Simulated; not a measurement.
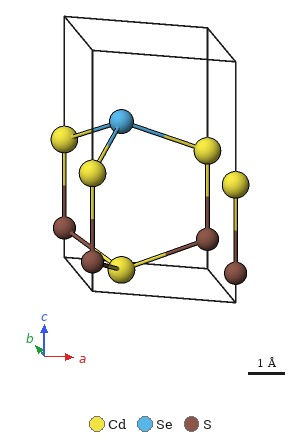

Lattice vibrations of solid Cd2SeS, space group P3m1 (No. 156), at the zone centre. The picture is a ball-and-stick view of the cell of the calculation, seen slightly off an axis.

Method: DFT PBE, scalar-relativistic, plane waves, PAW. Settings: plane-wave cutoff 420 eV; k-point mesh 6 × 6 × 4; occupations fixed; no spin polarisation.

Frequencies are those without the non-analytic (LO–TO) term.

List the optical modes.

Answer. The calculation's cell holds 4 atoms, so there are 9 optical modes, in 6 levels. The optical modes span 3E + 3A₁. No level is unstable.

```
level  symmetry  frequency (cm⁻¹)                    activity
    1         E                38  infrared- and Raman-active
    2        A₁               124  infrared- and Raman-active
    3        A₁               161  infrared- and Raman-active
    4         E               165  infrared- and Raman-active
    5         E               212  infrared- and Raman-active
    6        A₁               246  infrared- and Raman-active
```

The displacement patterns (one member of each degenerate set):

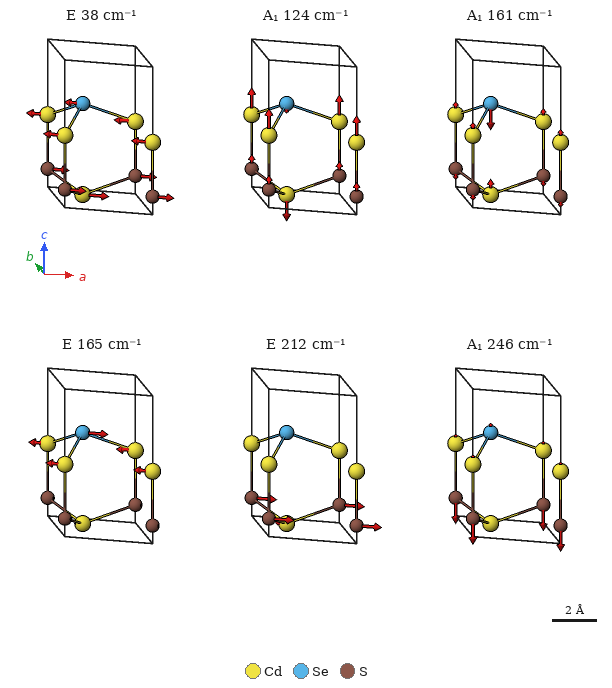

The PBE phonon run behind this took 7.5 min of wall time on one thread of Intel Xeon 6975P-C (Granite Rapids), with a peak memory of 1.8 GiB. Launch command: `dft run input.yaml --threads 1 --pin off --max-ram 2560MiB --backend cpu --events-out ev --progress --plain --runs-dir out`. The host was shared, so the time is rough. The program was a development build.
